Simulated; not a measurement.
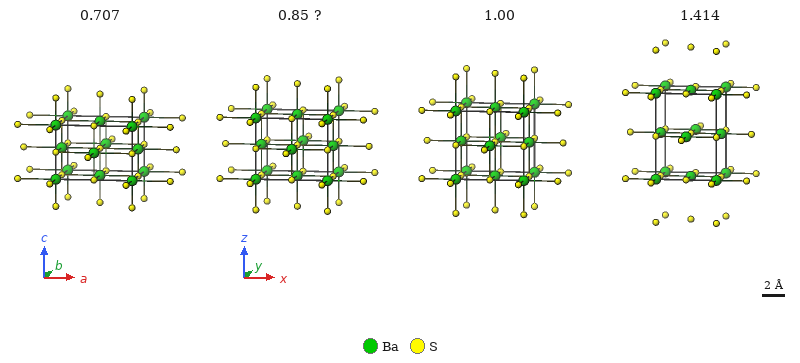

Crystalline BaS (Fm-3m): the ratio of the cell's length along z to its lengths across, counted as 1 for the reference, is changed at fixed volume (a tetragonal or Bain path), with the atoms kept at their fractional coordinates. x, y and z are the Cartesian axes of the input. The picture is a ball-and-stick view of the conventional cell (4 times the calculation's cell), seen along the b axis, with a slight tilt. Lengths and directions refer to the drawn axes.

Theory: DFT r2SCAN, scalar-relativistic, plane waves, PAW. Settings: plane-wave cutoff 500 eV; k-point mesh 8 × 8 × 8; occupations gaussian; smearing width 0.05 eV; no spin polarisation. Energies (free energies at the smearing named) are counted from the cell as listed in its source, which wasn't relaxed.

| axial ratio over its reference value | energy change (meV/atom) |
| --- | --- |
| 0.707 | 1238 |
| 0.780 | 536 |
| 0.850 | ? |
| 1.000 | 0 |
| 1.200 | 172 |
| 1.300 | 346 |
| 1.414 | 600 |

Question: Estimate the missing energy from the other rows, and compare with the calculation.

Answer: A straight line between the two neighbours gives 365 meV/atom. A cubic through the four nearest rows (0.707, 0.780, 1.000, 1.200) gives, with Lagrange weights, (−0.3485)(1238) + (1.1130)(536) + (0.2718)(0) + (−0.0363)(172) = 159 meV/atom. The calculation gives 199 meV/atom, so the cubic is 40 meV/atom too low and the straight line 166 meV/atom too high, as the curve bends upwards here.

The whole profile:

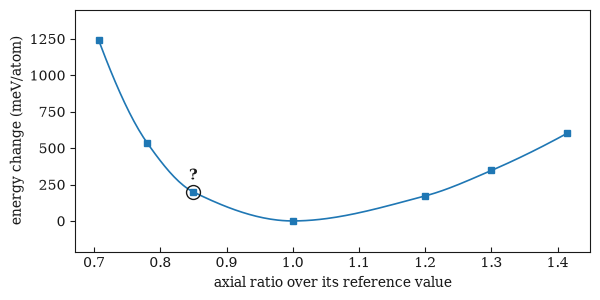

Timing: 7 of the runs behind this (r2SCAN single point; inputs of 2 atoms) took 3.9 to 7.6 s of wall time each (median 6.9 s), on one thread (processor not recorded). The program was a development build.
